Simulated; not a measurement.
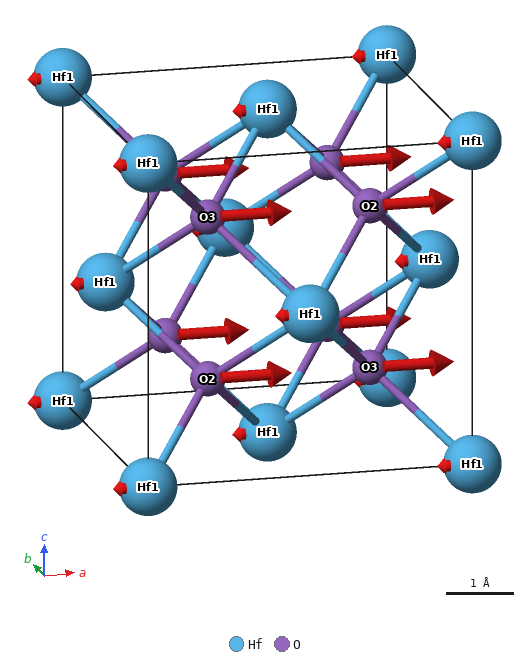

One vibrational mode of a crystal of HfO2 relaxed at 9 GPa at the zone centre. The red arrows give the relative displacements of the atoms. Style: ball-and-stick. Shown: the conventional cell (4 times the calculation's cell), slightly off an axis. Lengths and directions refer to the drawn axes.

Theory: DFT PBE, scalar-relativistic, plane waves, PAW. Settings: plane-wave cutoff 420 eV; k-point mesh 8 × 8 × 8; occupations fixed; target pressure 9 GPa; no spin polarisation.

Frequencies are those without the non-analytic (LO–TO) term.

**What mode is this, and where does it lie in the spectrum?**

This is the T₁u mode (triply degenerate; one member of the set is drawn) at 251 cm⁻¹, the lowest optical level, infrared-active by symmetry. The O sublattice moves against the Hf sublattice, along a; the kinetic energy is shared as O 85 %, Hf 15 %. Its infrared intensity is 79 (D/Å)²/amu for the set. The value is the transverse one; the longitudinal partner lies at 627 cm⁻¹.

Run time: a run of the PBE phonon calculation behind this took 26 s of wall time on one thread of Intel Xeon Platinum 8488C (Sapphire Rapids), with a peak memory of 0.63 GiB. The host was shared, and the program was a development build.
